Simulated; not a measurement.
CuAu$_{3}$: band-structure calculation

CuAu$_{3}$ (Pm-3m, 4 atoms in the cell), computed with DFT r2SCAN, scalar-relativistic, plane waves, PAW, no spin polarisation.

The structure derives from an entry of the Crystallography Open Database. Figures and captions count atoms from 1; the log counts them from 0 in places.

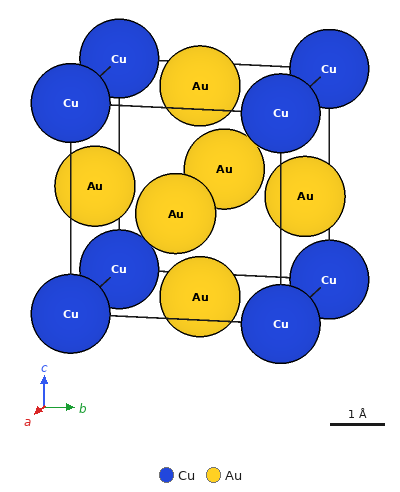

Figure 1. The input geometry (spheres-only view of the cell of the calculation, seen slightly off an axis). An atom can appear more than once, as a periodic image.

## Results in brief

- outcome: converged
- space group (tolerance 0.01 Å): Pm-3m (221)
- electrons treated: 76
- free energy: −46121.8427 eV
- Fermi energy: 19.232 eV
- gap on the k-point mesh: none (metallic)
- pressure: 0.01 GPa
- largest force (length of the vector): under 0.001 eV/Å
- hardware: 1 thread of Arm Neoverse V1, 24 GiB of memory available, shared host
- wall time: 75 s
- peak memory: 0.6 GiB

Spin–orbit coupling is left out, which matters for Au.

## Input
```yaml
crystal:
  lattice:
    - [4.0109680156, 0.0, 0.0]
    - [0.0, 4.0109680156, 0.0]
    - [0.0, 0.0, 4.0109680156]
  atoms:
    - { symbol: Cu, position: [0.0, 0.0, 0.0] }
    - { symbol: Au, position: [0.0, 0.5, 0.5] }
    - { symbol: Au, position: [0.5, 0.0, 0.5] }
    - { symbol: Au, position: [0.5, 0.5, 0.0] }
basis:
  ecutwfc: 500
kpoints:
  mp_grid: { grid: [10, 10, 10] }
  band_path:
    path:
      - [[0.0, 0.0, 0.0], [0.0, 0.5, 0.0], [0.5, 0.5, 0.0], [0.0, 0.0, 0.0], [0.5, 0.5, 0.5], [0.0, 0.5, 0.0]]
      - [[0.5, 0.5, 0.5], [0.5, 0.5, 0.0]]
    npoints: 14
hamiltonian:
  xc: r2scan
scf:
  occupations: { method: gaussian, width: 0.1 }
  n_extra_bands: 10
output:
  forces: true
  stress: true
  eigenvalues: true
  populations: true
  dos: { projected: true, de: 0.02, nscf_kmesh: { grid: [15, 15, 15] } }
  bader: true
  write_density: true
  write_potential: true
  elf: true
  volumetric_format: npy
```

Launched with:
```bash
dft run input.yaml --threads 1 --pin off --max-ram 2560MiB --backend cpu --events-out ev --progress --plain --runs-dir out
```

## The program's output
```
scf.n_extra_bands = 10 over 38 filled bands (N_el = 76.0): the run solves 48 bands
Engine: dft, aarch64-unknown-linux-gnu
Pseudopotentials: kind: paw
Pseudopotential: Cu, paw, valence charge 19, recommended cutoff 500 eV (meta_gga), Cu.paw
Pseudopotential: Au, paw, valence charge 19, recommended cutoff 500 eV (meta_gga), Au.paw
Functional definition: r2SCAN
  parameter k0 = 0.174
  parameter k1 = 0.065
  parameter a1 = 4.9479
  exchange = r2scan_x(k0 = k0, k1 = k1, a1 = a1)
  correlation = r2scan_c
Crystal: 4 atoms, lattice volume = 64.528 Å³
Basis set: ecut = 500 eV, 1647 PW (Γ), exchange–correlation on 120×120×120 points (64 copies of the dense FFT grid, shifted against one another)
Bands: 48, of which v1, the nominal top of the filled ones, is band 38 counted from 1 (37 counted from 0)
Symmetry: 48 space group operations
Space group: Pm-3m (ITA 221), of the structure as read, at distance tolerance 4.0e-5 Å
k-points: 56 of 1000
Non-local potential: Cu, projectors of the file, l = 0: 3, l = 1: 2, l = 2: 3, l = 3: 1
Non-local potential: Au, projectors of the file, l = 0: 3, l = 1: 2, l = 2: 2, l = 3: 1
PAW form: soft (Blöchl's): semilocal exchange-correlation on the pseudo side does not see the compensation charge
PAW frozen core: Cu, regenerated for the run's functional (the file was generated under x = pbe(κ = 0.804, μ = 0.2195149727645171), c = pbe(β = 0.06672455060314922))
PAW frozen core: Au, regenerated for the run's functional (the file was generated under x = pbe(κ = 0.804, μ = 0.2195149727645171), c = pbe(β = 0.06672455060314922))
PAW one-centre angular grid: Cu, 590 points (default); XC on 160 Gauss nodes
PAW one-centre angular grid: Au, 590 points (default); XC on 160 Gauss nodes
Initial density: superposition of atomic densities (neutral atoms: chi_scale 0, normalization atom), corrected by the library's trained network
Initial wavefunctions: pseudopotential atomic-orbital guess
Functional: x = r2scan, c = r2scan; τ floored in thin density (d = 2e-4 eV/Å³)
SCF iter   1: F=—  HF=-46121.888549 eV  |F-HF|=—  |Δ(HF+E_count)|=         —  Δρ=2.57e-2  dr2=2.83e-1  dr2_τ=1.36e-2  ethr=1.77e-3  ⟨swp⟩=5.8  Hψ=9117  notcnv=0  defer=79
preconditioner: auto → Kerker (q_TF=auto, 2.804 Å⁻¹)  [metal: Δε(μ)=0.058 eV  Ē_g=12.406 eV  σ=0.100 eV  W_gap=0.31  n_scr=26 (ndim 8)  ℏωp=30.7 eV  f_vac=0.000  D(μ)=0.95/eV (n_scr^D=6)]
SCF iter   2: F=—  HF=-46121.863801 eV  |F-HF|=—  |Δ(HF+E_count)|=   2.47e-2  Δρ=1.41e-2  dr2=9.53e-2  dr2_τ=3.84e-3  ethr=3.72e-4  ⟨swp⟩=2.0  Hψ=5575  notcnv=0  defer=247
SCF iter   3: F=—  HF=-46121.846498 eV  |F-HF|=—  |Δ(HF+E_count)|=   1.73e-2  Δρ=9.28e-3  dr2=3.77e-2  dr2_τ=1.49e-3  ethr=1.25e-4  ⟨swp⟩=2.0  Hψ=4870  notcnv=0  defer=247
SCF iter   4: F=—  HF=-46121.842814 eV  |F-HF|=—  |Δ(HF+E_count)|=   3.68e-3  Δρ=3.92e-3  dr2=7.43e-3  dr2_τ=1.48e-4  ethr=4.96e-5  ⟨swp⟩=1.0  Hψ=3139  notcnv=0  defer=246
SCF iter   5: F=—  HF=-46121.842386 eV  |F-HF|=—  |Δ(HF+E_count)|=   4.28e-4  Δρ=9.79e-4  dr2=5.47e-4  dr2_τ=1.25e-5  ethr=9.78e-6  ⟨swp⟩=2.2  Hψ=3335  notcnv=0  defer=246
SCF iter   6: F=—  HF=-46121.842635 eV  |F-HF|=—  |Δ(HF+E_count)|=   2.48e-4  Δρ=2.96e-4  dr2=6.04e-5  dr2_τ=1.53e-6  ethr=7.19e-7  ⟨swp⟩=2.1  Hψ=3613  notcnv=0  defer=246
SCF iter   7: F=—  HF=-46121.842655 eV  |F-HF|=—  |Δ(HF+E_count)|=   2.08e-5  Δρ=1.09e-4  dr2=7.69e-6  dr2_τ=1.46e-7  ethr=7.95e-8  ⟨swp⟩=2.0  Hψ=3442  notcnv=0  defer=246
SCF iter   8: F=—  HF=-46121.842662 eV  |F-HF|=—  |Δ(HF+E_count)|=   6.59e-6  Δρ=2.27e-5  dr2=4.30e-7  dr2_τ=1.14e-8  ethr=1.01e-8  ⟨swp⟩=2.0  Hψ=3634  notcnv=0  defer=246
SCF iter   9: F=-46121.842662 eV  HF=-46121.842662 eV  |F-HF|=9.27e-9  |Δ(HF+E_count)|=   2.61e-7  Δρ=5.61e-6  dr2=2.64e-8  dr2_τ=7.07e-10  ethr=1.32e-10  ⟨swp⟩=13.1  Hψ=19562  notcnv=0
SCF 1 converged in 9 iterations: F = -46121.842662 eV  dr2 = 2.64e-8
  greatest PAW one-centre occupation: 1.003 electrons in one spin orbital (limit 2), on the Au atom at site 3 (counted from 0), in its partial waves of l = 0
NSCF: frozen V_eff on 86 k-points
NSCF: frozen V_eff on 120 k-points
SCF converged after 9 iterations
Free energy (F): -46121.842662 eV
Harris-Foulkes:  -46121.842662 eV  (|F-HF|=9.27e-9)
Internal energy: -46121.837065 eV  (E = F + TS)
E sigma→0 (E₀):  -46121.839863 eV
Entropy (-TS):   -0.005598 eV (-1.399 meV/atom)
Fermi energy:    19.231920 eV
--- Per-component energies (eV) ---
  E_band       = -1083.607782
  E_kinetic    = 2115.307429
  E_local      = -9506.947972  (includes V_loc(G=0)·N_el)
  E_nonlocal   = 630.988994
  E_hartree    = 4140.462609
  E_xc         = -737.166519
  E_vxc        = -1043.411265  (∫ρ·V_xc dr)
  E_paw        = -30879.559954  (= ΣΔE_a)
  E_vpaw       = -1632.031589  (= ΣTr[D̂ρ^β])
  E_aug_tail   = 0.002309  (compensation charges beyond the density's cutoff)
  E_vtau       = 71.552096  (kinetic-family band-sum trace: ∫τ·v_τ [+ j·A + Jᵃ·Aᵃ] dr)
  E_ewald      = -11884.093881
  E_core_change = -0.830079  (= ΣΔE_core)
  E_smearing   = -0.005598  (= −TS)
  E_closure    = -0.000000  (closes the sum)
  Σ components = -46121.842662   (vs F -46121.842662, Δ=0.00e0)
--- Forces (eV/Å), atoms counted from 1 ---
  atom   1  Cu    -0.00000000     0.00000000     0.00000000
  atom   2  Au     0.00000000     0.00000000     0.00000000
  atom   3  Au     0.00000000    -0.00000000     0.00000000
  atom   4  Au    -0.00000000     0.00000000     0.00000000
  max |Σ_I F_I| component: 5.52e-29 eV/Å
--- Stress (GPa, compression-positive) ---
        0.012940       0.000000       0.000000
        0.000000       0.012940       0.000000
        0.000000       0.000000       0.012940
  P = ⅓ Tr σ = 0.0129 GPa (0.129 kbar)
--- Band table (eV; the first three rows and the last of 56) ---
  k-point 0: bands = ["-96.5982", "-88.5860", "-88.5687", "-88.5687", "-52.4510", "-52.4510", "-52.4510", "-39.5452", "-39.5452", "-39.5452", "-39.4126", "-39.4126", "-39.4126", "-39.3489", "-39.3489", "-39.3489", "9.2704", "11.6598", "12.4198", "12.4198", "12.4198", "12.5698", "12.5698", "14.9465", "14.9465", "14.9465", "16.1680", "16.1680", "17.1010", "17.4552", "17.4552", "17.5102", "17.5102", "17.5102", "17.6808", "17.6808", "17.6808", "20.4368", "20.4368", "20.4368", "25.2659", "25.2659", "26.2501", "29.4787", "29.4787", "29.4787", "30.7673", "30.7673"]
  k-point 1: bands = ["-96.5982", "-88.5856", "-88.5691", "-88.5687", "-52.4510", "-52.4510", "-52.4510", "-39.5426", "-39.5426", "-39.5406", "-39.4133", "-39.4133", "-39.4127", "-39.3538", "-39.3509", "-39.3509", "9.3912", "11.7315", "12.4521", "12.4824", "12.4824", "12.5901", "12.6584", "14.8987", "14.9592", "14.9592", "16.0892", "16.1815", "17.0191", "17.1866", "17.1866", "17.4115", "17.4323", "17.5104", "17.5893", "17.5893", "17.6809", "19.6588", "20.8746", "20.8746", "25.2401", "25.5851", "26.7522", "29.4769", "29.4769", "29.4770", "30.3301", "30.7354"]
  k-point 2: bands = ["-96.5982", "-88.5846", "-88.5701", "-88.5687", "-52.4510", "-52.4510", "-52.4510", "-39.5352", "-39.5352", "-39.5273", "-39.4155", "-39.4155", "-39.4131", "-39.3682", "-39.3562", "-39.3562", "9.7451", "11.9337", "12.5426", "12.6389", "12.6681", "12.6681", "12.9136", "14.7676", "14.9830", "14.9830", "15.8620", "16.2147", "16.5010", "16.5010", "16.7771", "17.2811", "17.3760", "17.4038", "17.4038", "17.5109", "17.6811", "18.1863", "21.8499", "21.8499", "25.1700", "25.3969", "28.6133", "29.0700", "29.0700", "29.4686", "29.5136", "31.0868"]
  k-point 55: bands = ["-96.5982", "-88.5744", "-88.5744", "-88.5744", "-52.4511", "-52.4511", "-52.4511", "-39.6205", "-39.5093", "-39.5093", "-39.5093", "-39.3736", "-39.3736", "-39.3448", "-39.3448", "-39.3448", "11.8680", "11.9221", "11.9221", "11.9221", "14.0634", "14.0634", "14.0634", "14.8887", "14.8887", "14.8887", "15.4280", "15.4280", "17.1480", "17.1480", "17.1480", "17.4832", "17.4832", "17.4832", "17.5023", "17.5023", "18.3835", "18.3950", "18.3950", "18.3950", "22.2300", "22.2300", "22.2300", "23.5944", "34.6522", "34.9903", "34.9903", "34.9903"]
--- Löwdin populations: 4 sites ---
  site symbol       q [e]
     0     Cu     18.7935
     1     Au     18.8671
     2     Au     18.8671
     3     Au     18.8671
  spilling = 0.007963 (of n_electrons = 76.000000)
--- Bader charges: 4 sites ---
  site symbol  charge [e]  shift [e]
     0     Cu      0.4189     0.0007
     1     Au     -0.1396     0.0002
     2     Au     -0.1396     0.0002
     3     Au     -0.1396     0.0002
  estimated error of the sums over rays = 2.6e-4 e
```

## File populations.tsv
```
# site	symbol	l	j	q
# orbitals = lowdin
# n_electrons = 76.000000
# spilling = 0.007963
0	Cu	0_3S	-	1.998487
0	Cu	0_4S	-	0.951649
0	Cu	1_3P	-	5.999560
0	Cu	2_3D	-	9.843820
1	Au	0_5S	-	1.994119
1	Au	0_6S	-	1.118485
1	Au	1_5P	-	5.998493
1	Au	2_5D	-	9.756007
2	Au	0_5S	-	1.994119
2	Au	0_6S	-	1.118485
2	Au	1_5P	-	5.998493
2	Au	2_5D	-	9.756007
3	Au	0_5S	-	1.994119
3	Au	0_6S	-	1.118485
3	Au	1_5P	-	5.998493
3	Au	2_5D	-	9.756007
```

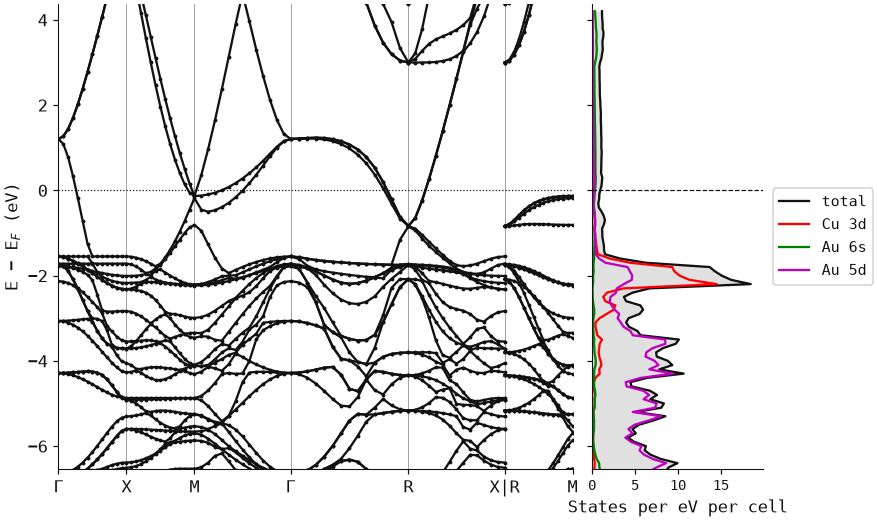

Figure 2. Band structure along Γ–X–M–Γ–R–X|R–M and density of states (projected on Löwdin-orthogonalised atomic shells), with energies from the Fermi level. Bands cross the Fermi level: a metal at this level of theory.

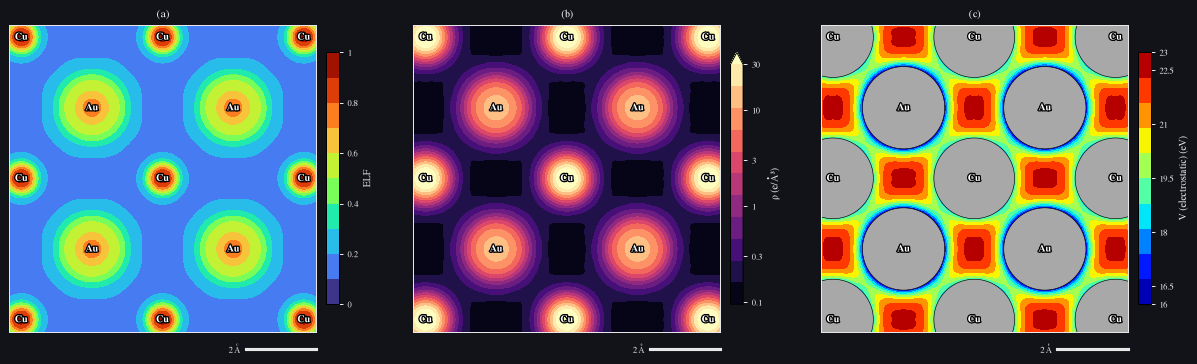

Figure 3. (a) electron localisation function; (b) valence electron density; (c) electrostatic potential (local pseudopotential plus Hartree) felt by an electron on the (010) plane of the conventional cell. Grey discs, where drawn, cover atomic cores. Cu–Au (2.84 Å): ρ at the midpoint is about 0.23 e/Å³; the ELF is about 0.20 at the midpoint (no shared electron pair). Away from the nuclei the density in this plane falls to 0.1 e/Å³ at its lowest. The strong features right at Cu and Au lie inside the PAW spheres (semicore, d or f shells) and say nothing about bonding. Outside the cores the potential energy rises away from the atoms and is highest about 1.9 Å from the nearest atoms; outside the discs it spans about 7 eV, and its zero is arbitrary. The fields are those of the smooth PAW valence density.

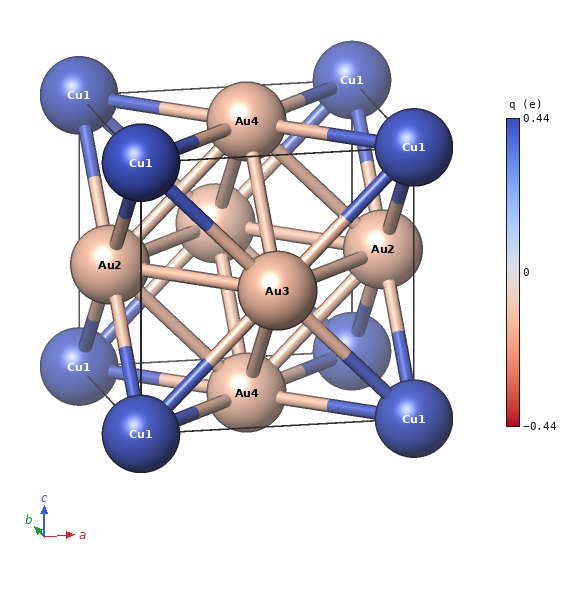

Figure 4. Bader charges, as the colour of each atom (ball-and-stick view of the cell of the calculation, seen slightly off an axis; atoms are numbered from 1 in the order of the input). By element: Cu +0.42 and Au −0.14 e.
